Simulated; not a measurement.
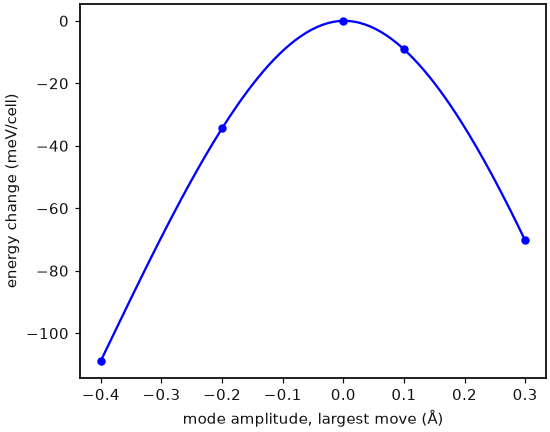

Plotted: energy change against mode amplitude for Ti₃C₂, space group P6_3/mmc (No. 194).

The given structure:
```
CELL_PARAMETERS angstrom
3.04209 0.00000 0.00000
-1.52104 2.63453 0.00000
0.00000 0.00000 14.98465
ATOMIC_POSITIONS crystal
Ti 0.33333 0.66667 0.84379
Ti 0.66667 0.33333 0.34379
Ti 0.66667 0.33333 0.15621
Ti 0.33333 0.66667 0.65621
Ti 0.00000 0.00000 0.00000
Ti 0.00000 0.00000 0.50000
C 0.66667 0.33333 0.91438
C 0.33333 0.66667 0.41438
C 0.66667 0.33333 0.58562
C 0.33333 0.66667 0.08562
```

Displacement pattern for amplitude 1 (x, y, z for each atom, in the order of the cell):
| atom | x | y | z |
| --- | --- | --- | --- |
| Ti1 | −1.00 | 0.00 | 0.00 |
| Ti2 | 1.00 | 0.00 | 0.00 |
| Ti3 | −1.00 | 0.00 | 0.00 |
| Ti4 | 1.00 | 0.00 | 0.00 |
| Ti5 | −0.93 | 0.00 | 0.00 |
| Ti6 | 0.93 | 0.00 | 0.00 |
| C7 | −0.95 | 0.00 | 0.00 |
| C8 | 0.95 | 0.00 | 0.00 |
| C9 | 0.95 | 0.00 | 0.00 |
| C10 | −0.95 | 0.00 | 0.00 |

Method: a normal mode of the cell frozen into a crystal at growing amplitude, by plane-wave density functional theory with PAW datasets, free energies less that of the undisturbed cell, pressure positive in compression; scalar-relativistic. Level: PBEsol, no spin polarisation.

wave cutoff 420 eV; k mesh 18×18×4; occupations Gaussian; smearing width 0.15 eV; k shift (0, 0, 0) (mesh steps); start relaxed.

From this curve and the settings, what does the calculation give for the force along the mode and pressure at the same points?

The force along the mode rises from −0.3705 eV/Å at mode amplitude −0.4 Å to 0.3856 eV/Å at 0.3 Å, and changes sign near 0.0 Å. The pressure goes from 0.267 GPa at mode amplitude −0.4 Å to 0.125 GPa at 0.3 Å, not monotonically, with a low of −0.001 GPa at 0.0 Å.

| mode amplitude, largest move (Å) | force along the mode (eV/Å) | pressure (GPa) |
| --- | --- | --- |
| −0.4 | −0.3705 | 0.267 |
| −0.2 | −0.3175 | 0.046 |
| 0.0 | 0.0000 | −0.001 |
| 0.1 | 0.1788 | 0.009 |
| 0.3 | 0.3856 | 0.125 |

Cost: 5 of the runs behind this (PBEsol single point; inputs of 10 atoms) took 24 to 99 s of wall time each (median 73 s), on 2 threads of Arm Neoverse V2. Launch command: `dft run input.yaml --threads 2 --pin off --max-ram 5120MiB --backend cpu --events-out ev --progress --plain --runs-dir out`. The hosts were shared, so the times are rough. The program was a development build.
